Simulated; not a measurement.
# YSi$_{2}$Os$_{2}$: what the electrons do

Space group I4/mmm; the calculation finds a residual pressure of about 3 GPa at this fixed cell.

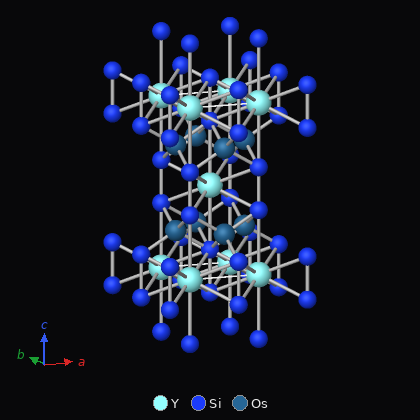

The conventional cell.

Input file:

```
crystal:
  lattice:
    - [4.1354, 0.0, 0.0]
    - [0.0, 4.1354, 0.0]
    - [-2.0677, -2.0677, 4.8454]
  atoms:
    - { symbol: "Y", position: [0.0, 0.0, 0.0] }
    - { symbol: Si, position: [0.375, 0.375, 0.75] }
    - { symbol: Si, position: [0.625, 0.625, 0.25] }
    - { symbol: Os, position: [0.25, 0.75, 0.5] }
    - { symbol: Os, position: [0.75, 0.25, 0.5] }
basis:
  ecutwfc: 500
  fft_grid_basis: typed
kpoints:
  mp_grid: { grid: [10, 10, 10] }
hamiltonian:
  xc: pbe
  pseudopotentials: { kind: paw }
scf:
  occupations: { method: gaussian, width: 0.05 }
output:
  forces: true
  stress: true
  eigenvalues: true
  bader: true
  write_density: true
  volumetric_format: npy
  elf: true
```

Run with:

```sh
dft run input.yaml --threads 2 --pin off --max-ram 4096MiB --backend cpu --events-out ev --progress --plain --runs-dir out
```

The picture shows the conventional cell (a = 4.14 Å, b = 4.14 Å, c = 9.69 Å, α = 90.00°, β = 90.00°, γ = 90.00°).

Method: DFT PBE, scalar-relativistic, plane waves, PAW.

Core electrons are frozen (PAW), so the maps are meaningful between the atoms, not at the nuclei.

Part 1: Bonding charge

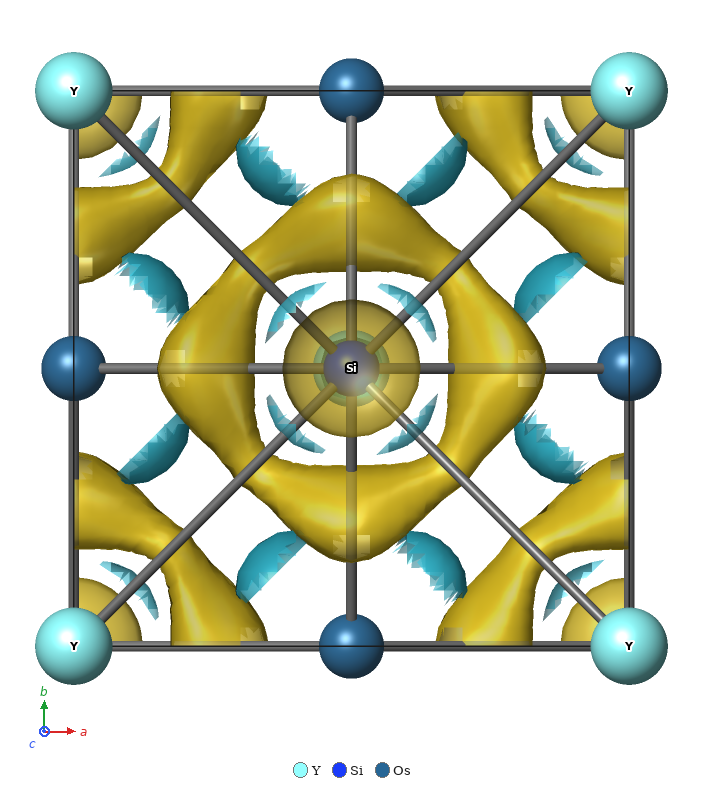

Deformation density (self-consistent density less superposed neutral spherical atoms): yellow surfaces at +0.06 and cyan ones at −0.06 e/Å³, in the conventional cell seen along the c axis (the regions close to the nuclei are left out). Cores are masked to 1.0 Å (Y), 0.8 Å (Si) and 0.9 Å (Os).

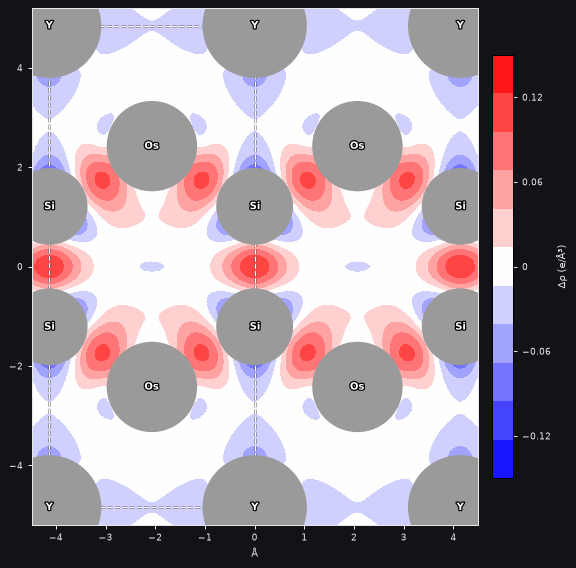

Second picture: a map on the (100) plane of the conventional cell, with grey discs over the atomic cores.

Describe the bonding charge.

Answer. Os–Si (2.40 Å): Δρ is +0.1 e/Å³ at the midpoint, where it peaks: bond charge of a polar bond. Si–Si (2.42 Å): Δρ is +0.12 e/Å³ at the midpoint, where it peaks: a build-up of bond charge. Os–Os (2.92 Å): Δρ is +0.03 e/Å³ at the midpoint (this contact isn't in the plane drawn). Si–Y (3.17 Å): Δρ is −0.014 e/Å³ at the midpoint, so little or no bond charge builds up halfway (this contact isn't in the plane drawn). Over the whole cell, outside the masked cores, the largest gain, 0.12 e/Å³, lies 1.2 Å from a silicon nucleus, and the largest loss lies at the edge of the masked core of Os. The rearranged charge, half the integral of |Δρ|, is about 0.21 e an atom. Bader charges: Y +1.71, Si +0.49 and Os −1.35 e. Among metals such charges hang on how the charge between the atoms is shared out.

Part 2: States by energy

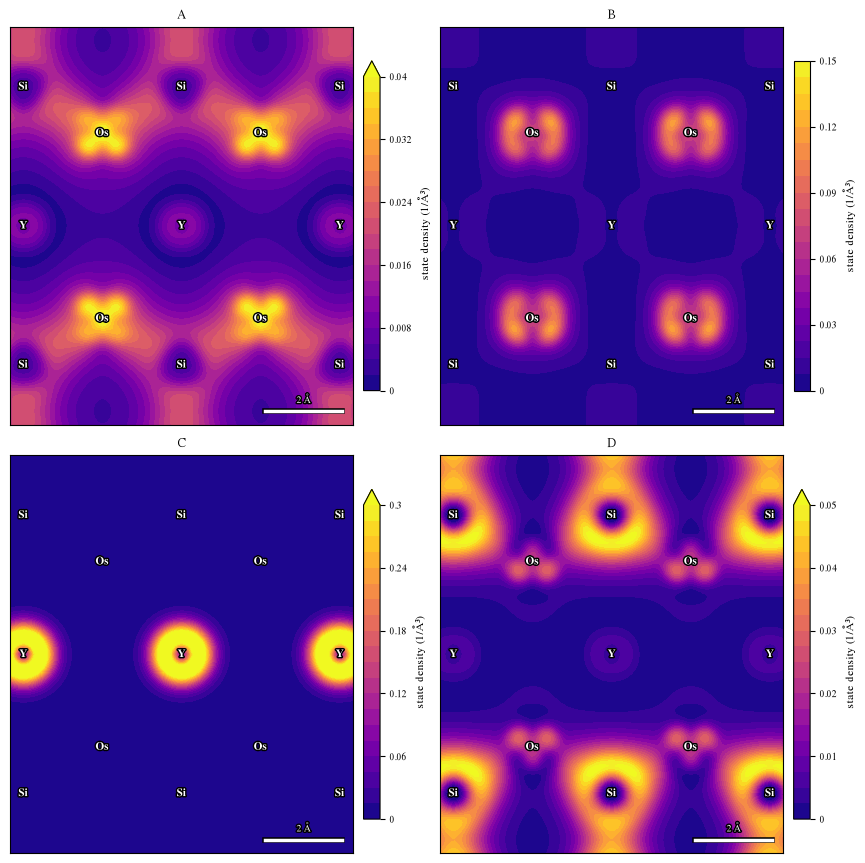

YSi$_{2}$Os$_{2}$: densities of the states in four energy windows, on the (010) plane of the conventional cell.

The windows, about the Fermi level, are −22.35 to −22.10 eV, −11.2 to −7.0 eV, −6.3 to −4.2 eV and −1.2 to 0.0 eV. Which panel shows which?

Answer. Panel A: −6.3 to −4.2 eV, the lower third of the occupied valence band, mainly Os 5d (40 %) and Si 3p (40 %).
Panel B: −1.2 to 0.0 eV, the filled states just under the Fermi level, mainly Os 5d (75 %), Y 4d (15 %) and Si 3p (10 %).
Panel C: −22.35 to −22.10 eV, a separate group of bands (semicore or deep states), mainly Y 4p (over 95 %).
Panel D: −11.2 to −7.0 eV, a separate group of bands, mainly Si 3s (50 %), Os 5d (15 %) and Os 6s (15 %).
The characters are Löwdin shares on a minimal set of atomic orbitals.

Part 3: Taking out a sublattice

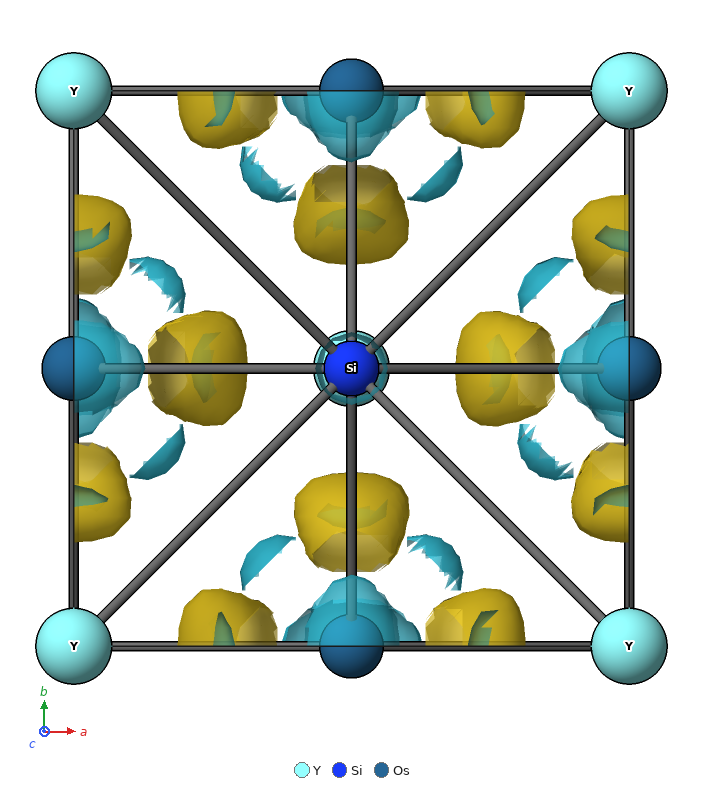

Density of the crystal less the densities of its Y sublattice and of the rest (Si and Os), each computed alone with the atoms in place (the rest with spin, the Y sublattice without): yellow surfaces at +0.04 and cyan ones at −0.04 e/Å³, in the conventional cell seen along the c axis (the regions close to the nuclei are left out). Cores are masked to 1.0 Å (Y), 0.8 Å (Si) and 0.9 Å (Os).

What does the difference density show?

Answer. Over the whole cell, outside the masked cores, the largest gain lies at the edge of the masked core of Os, and the largest loss lies at the edge of the masked core of Os. About 0.8 e is rearranged for each Y atom. By Bader's partition Y carries +1.71 e, so it gives electrons to the rest. Among metals such charges hang on how the charge between the atoms is shared out.

How much energy binds the Y sublattice to the rest, with both frozen?

Answer. E(crystal) − E(Y sublattice) − E(rest) is −7.1 eV for each Y atom (negative: bound). The references are the frozen sublattices, not the elements, so this isn't a formation energy. A moment in a sublattice run without spin would make it less negative.

Part 4: Moving an atom

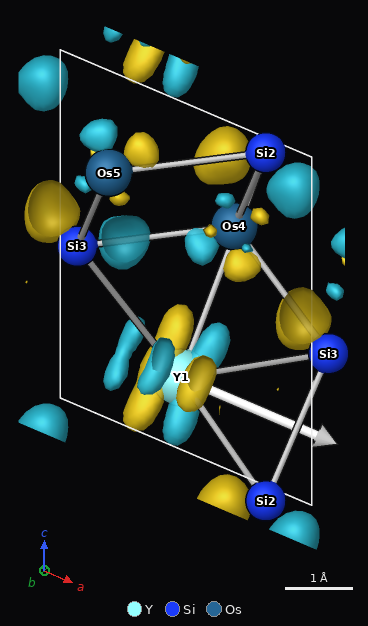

Y1 was moved by 0.15 Å along [1 0 0] in the axes of the cell drawn (arrow, not to scale). Change of the density less the rigid motion of the neutral atom's own density: yellow surfaces at +0.008 and cyan ones at −0.008 e/Å³, in the cell of the calculation (origin moved) seen along the b axis.

How do the electrons respond beyond following the atom?

Answer. About 0.10 e is rearranged in the cell. Outside the cores the largest gain lies at the edge of the masked core of Os, and the largest loss lies there too, on other sides.

What restoring force does the calculation give for this move?

Answer. The force on it changes by 0.85 eV/Å along the move, against it: a stiffness of about 5.7 eV/Å² for this sublattice shift.

Run times: 53 s (base cell), 15 s (state densities), 77 s (the rest), 6.5 s (sublattice Y) and 79 s (moved atom), on 2 threads of Arm Neoverse N1, with other jobs on the host.
